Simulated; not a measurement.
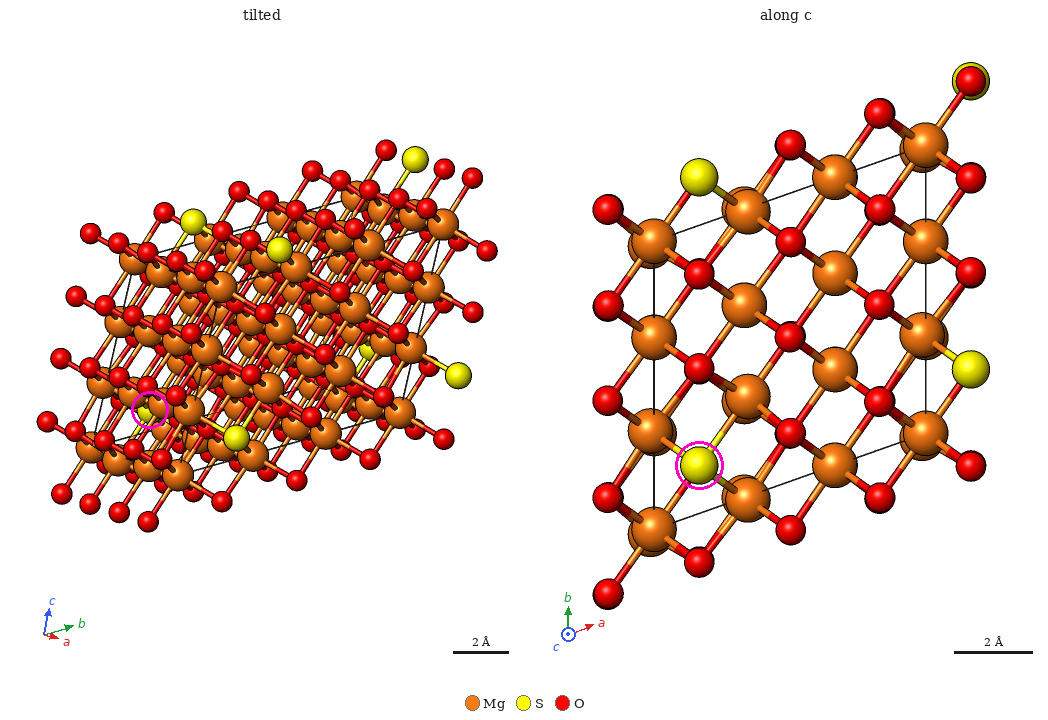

Crystal structure, ball-and-stick style, seen slightly off an axis and along the c axis. The edges of the simulation cell are marked. Bonds that leave the box are completed with the atoms at their other ends.

The composition is Mg₂₇SO₂₆.

Question: Give the coordination environment of O.

Answer: Six Mg in a distorted octahedral arrangement at about 1.9 to 2.0 Å.

Question: How do the bonded atoms link up through the crystal?

Answer: The bonds build a three-dimensional framework.

Question: State the coordination numbers.

Answer: With the cut-offs used for the sticks, the coordination is Mg 6.

The model was built from a structure as deposited in the Crystallography Open Database, repeated into a supercell with a point defect put in. The atoms were relaxed in a fixed cell with DFT, PBE, plane-wave PAW, scalar-relativistic, frozen cores.

At this level of theory the cell isn't at rest (compressed, at 40 GPa), so its distances can differ from those at equilibrium, the more so the softer the solid.

The run behind this (54 atoms in its input) needed 35 s of wall time on 4 threads of AMD EPYC 9R14 (Zen 4), with a peak memory of 2.7 GiB. Command: `dft run input.yaml --threads 4 --pin off --max-ram 8192MiB --backend cpu --events-out ev --progress --plain --runs-dir out`. The host was shared with other jobs. The program was a development build.
